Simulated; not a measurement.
## Electronic structure of KClO₄ in real space

Input file:

```
crystal:
  lattice:
    - [0.0, 3.7463319166, 3.7463319166]
    - [3.7463319166, 0.0, 3.7463319166]
    - [3.7463319166, 3.7463319166, 0.0]
  atoms:
    - { symbol: K, position: [0.5, 0.5, 0.5] }
    - { symbol: Cl, position: [0.0, 0.0, 0.0] }
    - { symbol: O, position: [0.1123511944, 0.1123511944, 0.1123511944] }
    - { symbol: O, position: [0.6629464168, 0.1123511944, 0.1123511944] }
    - { symbol: O, position: [0.1123511944, 0.1123511944, 0.6629464168] }
    - { symbol: O, position: [0.1123511944, 0.6629464168, 0.1123511944] }
basis:
  ecutwfc: 420
kpoints:
  mp_grid: { grid: [6, 6, 6] }
  band_path:
    path:
      - [[0.0, 0.0, 0.0], [-0.5, -0.5, 0.0], [-0.375, -0.375, 0.25]]
      - [[-0.375, 0.0, 0.375], [0.0, 0.0, 0.0], [0.0, 0.0, 0.5], [-0.5, -0.25, 0.25], [-0.5, -0.5, 0.0]]
    npoints: 14
hamiltonian:
  xc: pbesol
scf:
  occupations: { method: gaussian, width: 0.02 }
  n_extra_bands: 15
output:
  forces: true
  stress: true
  eigenvalues: true
  populations: true
  dos: { projected: true, de: 0.02, nscf_kmesh: { grid: [9, 9, 9] } }
  bader: true
  write_density: true
  write_potential: true
  elf: true
  volumetric_format: npy
```

Launched as:

```sh
dft run input.yaml --threads 1 --pin off --max-ram 2560MiB --backend cpu --events-out ev --progress --plain --runs-dir out
```

Below, planes, directions and counts refer to the conventional cell (a = 7.49 Å, b = 7.49 Å, c = 7.49 Å, α = 90.00°, β = 90.00°, γ = 90.00°).

Space group F-43m.

Level of theory: DFT PBEsol, scalar-relativistic, plane waves, PAW.

Core electrons are frozen (PAW), and the valence fields are smoothed inside the atomic spheres.

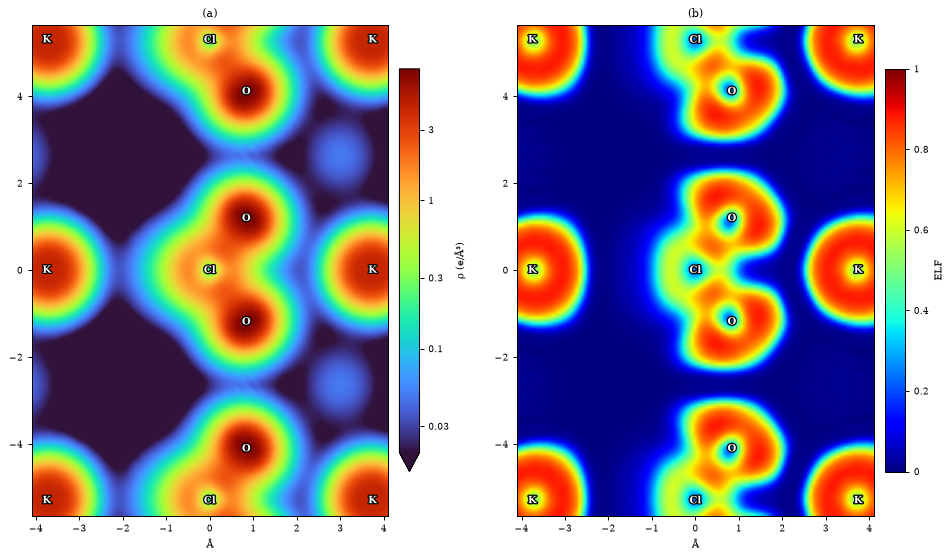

Figure 1. (a) valence pseudo-density; (b) ELF on the (011) plane of the conventional cell.

> Describe what can be read from this map.

- Atoms in the plane: K, Cl and O.
- Cl–O (1.46 Å): ρ is about 2.5 e/Å³ halfway; the ELF peaks at about 0.80 between the atoms, as expected for a covalent bond.
- K–O (3.14 Å): ρ is about 0.04 e/Å³ halfway; the ELF is about 0 at the midpoint (an ionic contact with no shared pair).
- The density dies away to nearly zero in the voids.
- The features right at K lie inside the PAW spheres, where the map follows smoothed inner orbitals and isn't to be read closely.

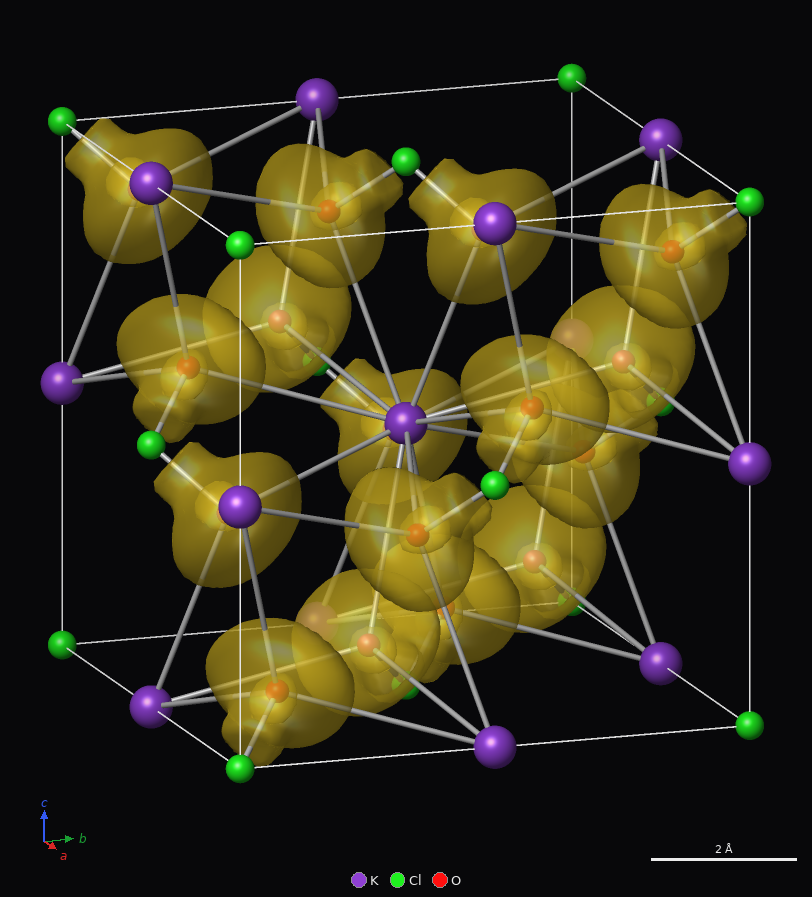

Figure 2. Isosurface of the ELF at 0.65 (yellow), seen slightly off an axis. Core shells and regions of very low density are left out. Sticks mark near contacts.

> What do the ELF domains correspond to?

The ELF exceeds this value in 16 regions on O in which the atom's valence shell and bonds are merged, counted in one cell of 24 atoms. Regions shared between cells count once.

> Metal or insulator at this level of theory?

It is gapped, with a Kohn–Sham gap of 5.3 eV at the computed k-points (the band edges may lie off the mesh, which would make the gap smaller).

> Which way does charge flow, and how much by Bader's partition?

Electrons move from K and Cl towards O. Bader charges: K +0.92, Cl +2.88 and O −0.95 e.

Timing: the PBEsol single point behind this (6 atoms in its input) needed 66 s on one thread of Arm Neoverse V2, with a peak memory of 0.42 GiB. The host was shared with other jobs. The program was a development build.
